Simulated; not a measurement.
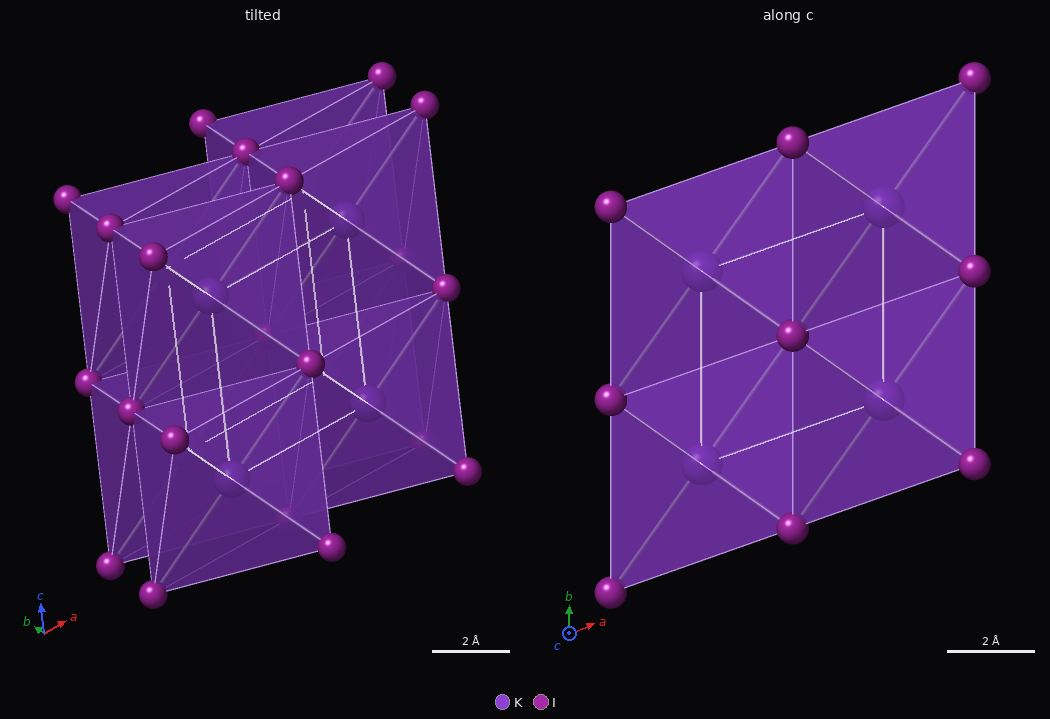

View slightly off an axis and along the c axis, drawn as a polyhedral model. Thin lines show the simulation cell, with boundary atoms drawn in all their periodic places. A few atoms beyond the faces are included.

This input was run:
```yaml
crystal:
  lattice:
    - [0.0, 3.633952032, 3.633952032]
    - [3.633952032, 0.0, 3.633952032]
    - [3.633952032, 3.633952032, 0.0]
  atoms:
    - { symbol: K, position: [0.0, 0.0, 0.0] }
    - { symbol: I, position: [0.5, 0.5, 0.5] }
basis:
  ecutwfc: 420
kpoints:
  mp_grid: { grid: [6, 6, 6] }
hamiltonian:
  xc: pbesol
scf:
  occupations: { method: gaussian, width: 0.02 }
output:
  forces: true
  stress: true
  eigenvalues: true
  populations: true
```
Run as:
```sh
dft run input.yaml --threads 1 --pin off --max-ram 1331MiB --backend cpu --events-out ev --progress --plain --runs-dir out
```

The calculation used DFT PBEsol, scalar-relativistic, plane waves, PAW, with 420 eV cutoff, Brillouin-zone sampling on a 6×6×6 mesh, Gaussian smearing of 0.02 eV, no spin polarisation.

Q: Does it come out as a metal, or with a gap?

A: An insulator at this level, with a gap of 3.65 eV on the k-mesh (the true edges may lie between mesh points, so the gap can be somewhat smaller).

Q: Which way would the volume go on relaxing?

A: The computed pressure is -1.0 GPa (stretched: it would shrink).

The initial geometry was a structure as deposited in the Crystallography Open Database. The cell was then strained or its atoms displaced on purpose. It was the input of a calculation with the program.

Time and hardware: the PBEsol single point behind this (2 atoms in its input) took 5 s (wall time) on one thread (processor not recorded). The program was a development build.
